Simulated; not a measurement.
**Geometry relaxation, with input and output: Ta₄N₅ (part 2 of 2)**

Ta₄N₅ (slab, 9 atoms in the cell); DFT PBE, scalar-relativistic, plane waves, PAW, no spin polarisation; cutoff 420 eV, 12×12×1 k-mesh, Gaussian smearing of 0.1 eV. The structure derives from an entry of the Crystallography Open Database. It belongs to a series of runs on one base structure; here: (1 1 1) slab, atoms relaxed.

Geometry of the input (Å; fractional positions):
```
3.1235  0.0000  0.0000
-1.5617  2.7050  0.0000
0.0000  0.0000  25.2012
N  0.6667  0.3333  0.2976
Ta 0.0000  0.0000  0.3482
N  0.3333  0.6667  0.3988
Ta 0.6667  0.3333  0.4494
N  0.0000  0.0000  0.5000
Ta 0.3333  0.6667  0.5506
N  0.6667  0.3333  0.6012
Ta 0.0000  0.0000  0.6518
N  0.3333  0.6667  0.7024
```

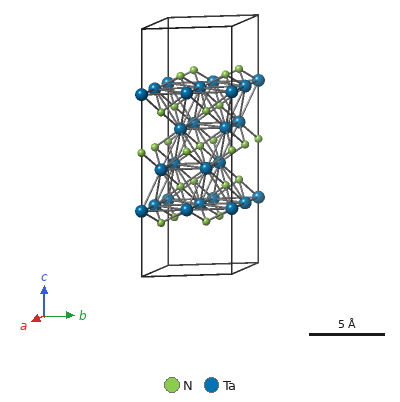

*The geometry at step 2 of the log (ball-and-stick view of the 2 × 2 repeat of the cell, with the vacuum cut short, seen slightly off an axis).*

**What the program printed, continued**
```
SCF iter   1: F=—  HF=-41656.397169 eV  |F-HF|=—  |Δ(HF+E_count)|=         —  Δρ=6.21e-3  dr2=1.06e-1  ethr=1.39e-4  p=-0.000 e·Å  D=-1.01e-7 V/Å  ΔV_dip=0.00 eV  dr2_dipole=7.08e-11  V_vac-E_F(+/−)=5.81/5.81 eV  ⟨swp⟩=2.0  Hψ=3157  notcnv=0  defer=44
efield: sawtooth ramp at fractional position 0.9800 (handed on by an earlier solve), width 0.0400; the density the first Hamiltonian is built on has a dipole p = -0.000 e·Å; the dipole correction subtracts the counter field D = -1.01e-7 V/Å, which shifts the + side's vacuum level by +0.00 eV against the − side's; the planar-averaged density in the ramp window peaks in size at 9.3e-7 e/Å³
preconditioner: auto → LDOS  [metal: Δε(μ)=0.014 eV  Ē_g=9.373 eV  σ=0.100 eV  W_gap=0.08  n_scr=18 (ndim 8)  ℏωp=17.1 eV  f_vac=0.515  D(μ)=4.00/eV (n_scr^D=14)  β→1.0]
SCF iter   2: F=—  HF=-41656.376732 eV  |F-HF|=—  |Δ(HF+E_count)|=   2.04e-2  Δρ=3.76e-3  dr2=3.88e-2  ethr=1.38e-4  p=0.000 e·Å  D=1.24e-7 V/Å  ΔV_dip=-0.00 eV  dr2_dipole=1.52e-12  V_vac-E_F(+/−)=5.39/5.39 eV  ⟨swp⟩=3.0  Hψ=1529  notcnv=0  defer=44
SCF iter   3: F=—  HF=-41656.364525 eV  |F-HF|=—  |Δ(HF+E_count)|=   1.22e-2  Δρ=3.70e-4  dr2=2.03e-4  ethr=5.04e-5  p=-0.000 e·Å  D=-5.57e-8 V/Å  ΔV_dip=0.00 eV  dr2_dipole=1.28e-12  V_vac-E_F(+/−)=5.59/5.59 eV  ⟨swp⟩=2.4  Hψ=1304  notcnv=0  defer=44
SCF iter   4: F=—  HF=-41656.364258 eV  |F-HF|=—  |Δ(HF+E_count)|=   2.67e-4  Δρ=1.13e-4  dr2=2.21e-5  ethr=2.64e-7  p=0.000 e·Å  D=1.93e-7 V/Å  ΔV_dip=-0.00 eV  dr2_dipole=8.13e-16  V_vac-E_F(+/−)=5.58/5.58 eV  ⟨swp⟩=3.0  Hψ=1754  notcnv=0  defer=44
SCF iter   5: F=-41656.364259 eV  HF=-41656.364257 eV  |F-HF|=1.23e-6  |Δ(HF+E_count)|=   7.26e-7  Δρ=2.38e-5  dr2=6.73e-7  ethr=2.87e-8  p=0.000 e·Å  D=9.19e-8 V/Å  ΔV_dip=-0.00 eV  dr2_dipole=5.03e-16  V_vac-E_F(+/−)=5.58/5.58 eV  ⟨swp⟩=24.9  Hψ=11772  notcnv=0
SCF 3 converged in 5 iterations: F = -41656.364259 eV  dr2 = 6.73e-7
relax step   3: F+E_penalty+E_count = -41656.36425860 eV  Δ(F+E_penalty+E_count) = -2.703e-2 eV  max|allowed force component| = 1.137e-1 eV/Å  Δτ_max = 0.0845 Å  (5 SCF iters, dr2 threshold 3.03e-5 eV, accepted)
SCF iter   1: F=—  HF=-41656.372551 eV  |F-HF|=—  |Δ(HF+E_count)|=         —  Δρ=2.60e-3  dr2=1.61e-2  ethr=2.38e-4  p=0.000 e·Å  D=9.19e-8 V/Å  ΔV_dip=-0.00 eV  dr2_dipole=1.68e-11  V_vac-E_F(+/−)=5.54/5.54 eV  ⟨swp⟩=2.2  Hψ=1726  notcnv=0  defer=45
efield: sawtooth ramp at fractional position 0.9800 (handed on by an earlier solve), width 0.0400; the density the first Hamiltonian is built on has a dipole p = 0.000 e·Å; the dipole correction subtracts the counter field D = 9.19e-8 V/Å, which shifts the + side's vacuum level by -0.00 eV against the − side's; the planar-averaged density in the ramp window peaks in size at 3.0e-6 e/Å³
preconditioner: auto → LDOS  [metal: Δε(μ)=0.034 eV  Ē_g=9.344 eV  σ=0.100 eV  W_gap=0.19  n_scr=18 (ndim 8)  ℏωp=17.1 eV  f_vac=0.512  D(μ)=3.78/eV (n_scr^D=14)  β→1.0]
SCF iter   2: F=—  HF=-41656.369957 eV  |F-HF|=—  |Δ(HF+E_count)|=   2.59e-3  Δρ=1.38e-3  dr2=6.73e-3  ethr=2.09e-5  p=-0.000 e·Å  D=-8.24e-8 V/Å  ΔV_dip=0.00 eV  dr2_dipole=2.16e-13  V_vac-E_F(+/−)=5.62/5.62 eV  ⟨swp⟩=3.0  Hψ=1628  notcnv=0  defer=44
SCF iter   3: F=—  HF=-41656.368383 eV  |F-HF|=—  |Δ(HF+E_count)|=   1.57e-3  Δρ=1.95e-4  dr2=9.66e-5  ethr=8.73e-6  p=-0.000 e·Å  D=-9.31e-8 V/Å  ΔV_dip=0.00 eV  dr2_dipole=1.52e-14  V_vac-E_F(+/−)=5.55/5.55 eV  ⟨swp⟩=2.0  Hψ=1240  notcnv=0  defer=44
SCF iter   4: F=—  HF=-41656.368182 eV  |F-HF|=—  |Δ(HF+E_count)|=   2.00e-4  Δρ=5.19e-5  dr2=5.75e-6  ethr=1.26e-7  p=0.000 e·Å  D=9.41e-8 V/Å  ΔV_dip=-0.00 eV  dr2_dipole=4.67e-13  V_vac-E_F(+/−)=5.55/5.55 eV  ⟨swp⟩=3.2  Hψ=1675  notcnv=0  defer=44
SCF iter   5: F=-41656.368184 eV  HF=-41656.368183 eV  |F-HF|=4.66e-7  |Δ(HF+E_count)|=   8.18e-7  Δρ=1.20e-5  dr2=1.69e-7  ethr=1.05e-9  p=0.000 e·Å  D=7.29e-9 V/Å  ΔV_dip=-0.00 eV  dr2_dipole=1.61e-16  V_vac-E_F(+/−)=5.55/5.55 eV  ⟨swp⟩=22.7  Hψ=10248  notcnv=0
SCF 4 converged in 5 iterations: F = -41656.368184 eV  dr2 = 1.69e-7
  greatest PAW one-centre occupation: 0.999 electrons in one spin orbital (limit 2), on the Ta atom at site 7 (counted from 0), in its partial waves of l = 0
relax step   4: F+E_penalty+E_count = -41656.36818364 eV  Δ(F+E_penalty+E_count) = -3.925e-3 eV  max|allowed force component| = 3.306e-2 eV/Å  Δτ_max = 0.0286 Å  (5 SCF iters, dr2 threshold 8.09e-7 eV, accepted)
SCF iter   1: F=—  HF=-41656.368474 eV  |F-HF|=—  |Δ(HF+E_count)|=         —  Δρ=2.60e-4  dr2=1.12e-4  ethr=2.07e-6  p=0.000 e·Å  D=7.29e-9 V/Å  ΔV_dip=-0.00 eV  dr2_dipole=7.84e-15  V_vac-E_F(+/−)=5.55/5.55 eV  ⟨swp⟩=2.0  Hψ=1630  notcnv=0
efield: sawtooth ramp at fractional position 0.9800 (handed on by an earlier solve), width 0.0400; the density the first Hamiltonian is built on has a dipole p = 0.000 e·Å; the dipole correction subtracts the counter field D = 7.29e-9 V/Å, which shifts the + side's vacuum level by -0.00 eV against the − side's; the planar-averaged density in the ramp window peaks in size at 2.2e-6 e/Å³
preconditioner: auto → LDOS  [metal: Δε(μ)=0.030 eV  Ē_g=9.343 eV  σ=0.100 eV  W_gap=0.17  n_scr=18 (ndim 8)  ℏωp=17.1 eV  f_vac=0.513  D(μ)=3.83/eV (n_scr^D=14)  β→1.0]
SCF iter   2: F=—  HF=-41656.368447 eV  |F-HF|=—  |Δ(HF+E_count)|=   2.68e-5  Δρ=1.16e-4  dr2=3.19e-5  ethr=1.45e-7  p=-0.000 e·Å  D=-8.32e-9 V/Å  ΔV_dip=0.00 eV  dr2_dipole=2.84e-14  V_vac-E_F(+/−)=5.56/5.56 eV  ⟨swp⟩=3.0  Hψ=1620  notcnv=0
SCF iter   3: F=—  HF=-41656.368249 eV  |F-HF|=—  |Δ(HF+E_count)|=   1.98e-4  Δρ=2.51e-5  dr2=1.69e-6  ethr=4.14e-8  p=0.000 e·Å  D=1.72e-10 V/Å  ΔV_dip=-0.00 eV  dr2_dipole=1.74e-13  V_vac-E_F(+/−)=5.56/5.56 eV  ⟨swp⟩=2.0  Hψ=1239  notcnv=0
SCF iter   4: F=-41656.368249 eV  HF=-41656.368249 eV  |F-HF|=4.56e-8  |Δ(HF+E_count)|=   1.48e-7  Δρ=4.91e-6  dr2=4.03e-8  ethr=1.30e-10  p=-0.000 e·Å  D=-5.06e-9 V/Å  ΔV_dip=0.00 eV  dr2_dipole=3.04e-14  V_vac-E_F(+/−)=5.56/5.56 eV  ⟨swp⟩=16.6  Hψ=9489  notcnv=0
SCF 5 converged in 4 iterations: F = -41656.368249 eV  dr2 = 4.03e-8
relax step   5: F+E_penalty+E_count = -41656.36824889 eV  Δ(F+E_penalty+E_count) = -6.525e-5 eV  max|allowed force component| = 3.602e-3 eV/Å  Δτ_max = 0.0029 Å  (4 SCF iters, accepted)
WARN: The output density's exchange-correlation potential varies sharply where the density is thin. Do not read a vacuum level from v_tot or v_xc, or from such a field of the output density. On a cell that repeats whose density bears no net charge and no dipole along the vacuum's axis use v_es (v_loc + v_h of the components); under efield.dipole_correction with no amplitude use v_es + v_field, which holds any external_charges[].barrier, or the levels of the report's work_function block, which leave it out; under a non-zero efield.amplitude the vacuum is tilted and has no level; on a cell that repeats and bears such a dipole with no correction it is tilted too, and efield.dipole_correction with no amplitude gives each side of its ramp a level where efield: is served; in a cell that repeats whose density bears a net charge (total_charge, or a fill off its count) it is curved and has none; of a slab under crystal.periodic whose density bears no net charge use v_es, which has a level on each side, short of where the two are joined; of another it falls or rises all the way out and has none; of a slab beside external_charges read slab_vacuum_level instead, which it has where they leave it neutral. The grid or the basis barely resolves most such structure, and the values can differ between equally converged runs; as a rule a tighter scf.convergence.dr2_threshold does not remove it. Where the density itself ripples (under the LDA too) a higher basis.ecutwfc lessens it. The files hold the spikes' plane waves up to the density's cutoff. Files: v_tot_of_output_density and the like, and their columns of v_z.tsv (output.write_potential); v_xc_of_output_density and the like, and their columns of v_comp_z.tsv (output.write_potential_components). Measured: with its Gaussian average of σ = 0.25 Å subtracted twice, the exchange-correlation potential is over 0.1 eV at 75 of the grid points where the equally averaged density (valence and model cores) is under 1e-3 e/Å³, and 0.264 eV at the most among them, at an averaged density of 3.6e-8 e/Å³. The input density's (outcome.potential() and, of a run that writes arrays, v_tot and v_xc) is over 0.1 eV, so measured, at 139 points of its own thin density, 0.138 eV at the most. See output.write_potential in the manual, Limitations
SCF converged after 4 iterations
Free energy (F): -41656.368249 eV
Harris-Foulkes:  -41656.368249 eV  (|F-HF|=4.56e-8)
Internal energy: -41656.349115 eV  (E = F + TS)
E sigma→0 (E₀):  -41656.358682 eV
Entropy (-TS):   -0.019134 eV (-2.126 meV/atom)
Fermi energy:    5.687065 eV
Dipole field:    D = -0.000000 V/Å  (p = -0.000000 e·Å, saw-weighted, corrected)
Work function:   Φ+ = 5.5608 eV   Φ− = 5.5608 eV
Levels:          The Fermi level and band energies are counted from a zero that moves with the ramp; work functions are not
--- Per-component energies (eV) ---
  E_band       = -1312.222118
  E_kinetic    = 2121.515046
  E_local      = -88440.490223  (includes V_loc(G=0)·N_el)
  E_nonlocal   = 285.669697
  E_hartree    = 43235.371112
  E_xc         = -1176.754653
  E_vxc        = -1201.493549  (∫ρ·V_xc dr)
  E_paw        = -34223.168610  (= ΣΔE_a)
  E_vpaw       = -548.159342  (= ΣTr[D̂ρ^β])
  E_aug_tail   = 0.000837  (compensation charges beyond the density's cutoff)
  E_efield     = 0.000000  (sawtooth field / dipole correction)
  E_vefield    = 0.000000  (∫n·V_field dr)
  E_ewald      = 36541.507679
  E_smearing   = -0.019134  (= −TS)
  E_closure    = -0.000000  (closes the sum)
  Σ components = -41656.368249   (vs F -41656.368249, Δ=0.00e0)
--- Forces (eV/Å), atoms counted from 1 ---
  atom   1  N      0.00000000     0.00000000     0.00055151
  atom   2  Ta     0.00000000     0.00000000     0.00231285
  atom   3  N      0.00000000    -0.00000000    -0.00360157
  atom   4  Ta     0.00000000     0.00000000     0.00304242
  atom   5  N     -0.00000000     0.00000000    -0.00000019
  atom   6  Ta     0.00000000    -0.00000000    -0.00304247
  atom   7  N     -0.00000000     0.00000000     0.00360201
  atom   8  Ta     0.00000000    -0.00000000    -0.00231292
  atom   9  N      0.00000000    -0.00000000    -0.00055164
  max |Σ_I F_I| component: 4.62e-9 eV/Å
--- Band table (eV; the first three rows and the last of 19) ---
  k-point 0: bands = ["-63.6684", "-63.6681", "-63.5974", "-63.5752", "-30.5420", "-30.3877", "-30.1897", "-29.9738", "-29.9697", "-29.9697", "-29.9679", "-29.9679", "-29.9190", "-29.9190", "-29.8873", "-29.8873", "-12.4673", "-11.7560", "-10.8129", "-9.1931", "-8.9778", "-3.3438", "-1.5920", "-1.2046", "-1.2046", "-0.6907", "-0.6907", "-0.0494", "0.2049", "0.2049", "1.4637", "1.8030", "1.8030", "2.4449", "2.7381", "2.7381", "4.5790", "4.5790", "4.6243", "5.5748", "5.5748", "5.6979", "6.4279", "6.4279", "7.1534", "7.2795", "7.2795", "7.7765"]
  k-point 1: bands = ["-63.6659", "-63.6656", "-63.5948", "-63.5733", "-30.5260", "-30.3795", "-30.1923", "-30.0258", "-30.0110", "-29.9812", "-29.9785", "-29.9784", "-29.9442", "-29.9292", "-29.9241", "-29.8929", "-12.3350", "-11.6504", "-10.7724", "-9.1841", "-9.0265", "-3.2754", "-1.7143", "-1.1433", "-1.1314", "-0.6820", "-0.6163", "-0.1007", "0.0983", "0.2472", "1.2174", "1.6244", "1.7802", "2.1417", "2.4252", "2.8074", "4.3539", "4.8724", "4.9617", "5.4482", "5.7025", "5.8841", "6.5144", "6.6297", "6.9066", "7.2660", "7.5806", "7.9398"]
  k-point 2: bands = ["-63.6590", "-63.6588", "-63.5877", "-63.5680", "-30.4820", "-30.3605", "-30.2198", "-30.1508", "-30.1181", "-30.0676", "-30.0127", "-30.0122", "-30.0071", "-29.9564", "-29.9558", "-29.9099", "-11.9726", "-11.3776", "-10.7030", "-9.1614", "-9.1065", "-3.0370", "-1.9879", "-1.0001", "-0.9624", "-0.8714", "-0.4466", "-0.3225", "-0.1474", "0.3235", "0.7776", "1.0896", "1.7114", "2.0246", "2.1739", "2.5512", "3.9029", "5.1807", "5.2501", "5.5652", "6.2627", "6.3611", "6.5825", "6.8022", "7.3820", "7.6142", "7.7786", "8.1638"]
  k-point 18: bands = ["-63.6259", "-63.6259", "-63.5481", "-63.5481", "-30.4777", "-30.4777", "-30.4231", "-30.4231", "-30.4174", "-30.3132", "-30.3132", "-30.3084", "-30.1360", "-30.1125", "-30.0521", "-30.0521", "-10.6767", "-10.4984", "-10.4984", "-8.6642", "-8.6642", "-2.3857", "-2.3857", "-1.8279", "-1.7696", "-0.9035", "-0.9035", "-0.8106", "-0.6832", "-0.6832", "0.3684", "0.3684", "2.1329", "2.1649", "2.6628", "2.6628", "5.6293", "5.6675", "5.6676", "6.5545", "6.9393", "6.9393", "7.1044", "8.0576", "8.0676", "8.0676", "8.7649", "8.7649"]
--- Relaxed structure (5 steps of the walk, 5 accepted, 0 SCFs on fresh bases) ---
  F+E_penalty+E_count = -41656.36824889 eV   max|allowed force component| = 3.602e-3 eV/Å
  atoms:
    - { symbol: N, position: [0.6666666666666667, 0.33333333333333337, 0.3076254128702312] }
    - { symbol: Ta, position: [-2.7337019758825805e-18, -4.506075056031108e-32, 0.34362552185946504] }
    - { symbol: N, position: [0.33333333333333337, 0.6666666666666667, 0.3973071461130587] }
    - { symbol: Ta, position: [0.6666666666666667, 0.33333333333333337, 0.44848742115956935] }
    - { symbol: N, position: [6.24188605953542e-25, -8.796972380633785e-32, 0.5000000010452349] }
    - { symbol: Ta, position: [0.33333333333333337, 0.6666666666666667, 0.551512579388581] }
    - { symbol: N, position: [0.6666666666666667, 0.33333333333333337, 0.6026928529851714] }
    - { symbol: Ta, position: [2.7337017567131045e-18, -1.0657626959738974e-31, 0.6563744777735252] }
    - { symbol: N, position: [0.33333333333333337, 0.6666666666666667, 0.6923745868051635] }
```

**Trajectory as extended XYZ (Å, eV, eV/Å), 5 frames, from step=1 to step=5**
```
9
Lattice="3.1235 0.0000 0.0000 -1.5617 2.7050 0.0000 0.0000 0.0000 25.2012" Properties=species:S:1:pos:R:3:forces:R:3 step=1 energy=-41654.33502
N     1.5617    0.9017    7.5000    0.0000   0.0000   4.9113
Ta    0.0000    0.0000    8.7752    0.0000   0.0000  -5.3165
N     0.0000    1.8033   10.0503    0.0000   0.0000   0.1904
Ta    1.5617    0.9017   11.3255    0.0000   0.0000  -0.1601
N     0.0000    0.0000   12.6006    0.0000   0.0000   0.0000
Ta    0.0000    1.8033   13.8758    0.0000   0.0000   0.1601
N     1.5617    0.9017   15.1509    0.0000   0.0000  -0.1904
Ta    0.0000    0.0000   16.4261    0.0000   0.0000   5.3165
N     0.0000    1.8033   17.7012    0.0000   0.0000  -4.9113
9
Lattice="3.1235 0.0000 0.0000 -1.5617 2.7050 0.0000 0.0000 0.0000 25.2012" Properties=species:S:1:pos:R:3:forces:R:3 step=2 energy=-41656.33723
N     1.5617    0.9017    7.6948    0.0000   0.0000   0.6965
Ta    0.0000    0.0000    8.6416    0.0000   0.0000  -0.4905
N     0.0000    1.8033   10.0003    0.0000   0.0000  -0.0220
Ta    1.5617    0.9017   11.3011    0.0000   0.0000  -0.1414
N     0.0000    0.0000   12.6006    0.0000   0.0000   0.0000
Ta    0.0000    1.8033   13.9001    0.0000   0.0000   0.1413
N     1.5617    0.9017   15.2009    0.0000   0.0000   0.0220
Ta    0.0000    0.0000   16.5596    0.0000   0.0000   0.4905
N     0.0000    1.8033   17.5065    0.0000   0.0000  -0.6965
9
Lattice="3.1235 0.0000 0.0000 -1.5617 2.7050 0.0000 0.0000 0.0000 25.2012" Properties=species:S:1:pos:R:3:forces:R:3 step=3 energy=-41656.36426
N     1.5617    0.9017    7.7793    0.0000   0.0000  -0.1137
Ta    0.0000    0.0000    8.6819    0.0000   0.0000  -0.0828
N     0.0000    1.8033   10.0228    0.0000   0.0000   0.0565
Ta    1.5617    0.9017   11.3055    0.0000   0.0000   0.0720
N     0.0000    0.0000   12.6006    0.0000   0.0000   0.0000
Ta    0.0000    1.8033   13.8957    0.0000   0.0000  -0.0720
N     1.5617    0.9017   15.1784    0.0000   0.0000  -0.0565
Ta    0.0000    0.0000   16.5193    0.0000   0.0000   0.0828
N     0.0000    1.8033   17.4220    0.0000   0.0000   0.1137
9
Lattice="3.1235 0.0000 0.0000 -1.5617 2.7050 0.0000 0.0000 0.0000 25.2012" Properties=species:S:1:pos:R:3:forces:R:3 step=4 energy=-41656.36818
N     1.5617    0.9017    7.7507    0.0000   0.0000  -0.0137
Ta    0.0000    0.0000    8.6569    0.0000   0.0000   0.0331
N     0.0000    1.8033   10.0108    0.0000   0.0000  -0.0033
Ta    1.5617    0.9017   11.3017    0.0000   0.0000  -0.0019
N     0.0000    0.0000   12.6006    0.0000   0.0000   0.0000
Ta    0.0000    1.8033   13.8995    0.0000   0.0000   0.0019
N     1.5617    0.9017   15.1905    0.0000   0.0000   0.0033
Ta    0.0000    0.0000   16.5443    0.0000   0.0000  -0.0331
N     0.0000    1.8033   17.4506    0.0000   0.0000   0.0137
9
Lattice="3.1235 0.0000 0.0000 -1.5617 2.7050 0.0000 0.0000 0.0000 25.2012" Properties=species:S:1:pos:R:3:forces:R:3 step=5 energy=-41656.36825
N     1.5617    0.9017    7.7525    0.0000   0.0000   0.0006
Ta    0.0000    0.0000    8.6598    0.0000   0.0000   0.0023
N     0.0000    1.8033   10.0126    0.0000   0.0000  -0.0036
Ta    1.5617    0.9017   11.3024    0.0000   0.0000   0.0030
N     0.0000    0.0000   12.6006    0.0000   0.0000   0.0000
Ta    0.0000    1.8033   13.8988    0.0000   0.0000  -0.0030
N     1.5617    0.9017   15.1886    0.0000   0.0000   0.0036
Ta    0.0000    0.0000   16.5415    0.0000   0.0000  -0.0023
N     0.0000    1.8033   17.4487    0.0000   0.0000  -0.0006
```

**Results in brief**

| quantity | value |
| --- | --- |
| outcome | converged |
| electrons treated | 77 |
| free energy | −41656.3682 eV |
| work function, top face | 5.56 eV |
| work function, bottom face | 5.56 eV |
| Fermi energy | 5.687 eV |
| gap on the k-point mesh | none (metallic) |
| final volume | 212.93 Å³ |
| work function (upper face) | 5.56 eV |
| largest force (length of the vector) at the end | 0.004 eV/Å |
| hardware | 1 thread of Arm Neoverse V1, 24 GiB of memory available, shared host |
| wall time | 2.1 min |
| peak memory | 0.47 GiB |

**Remarks**

Warnings of the run: the exchange-correlation potential is rough where the density is thin. Spin–orbit coupling is left out, which matters for Ta. The cell holds an odd number of electrons but the run has no spin polarisation.
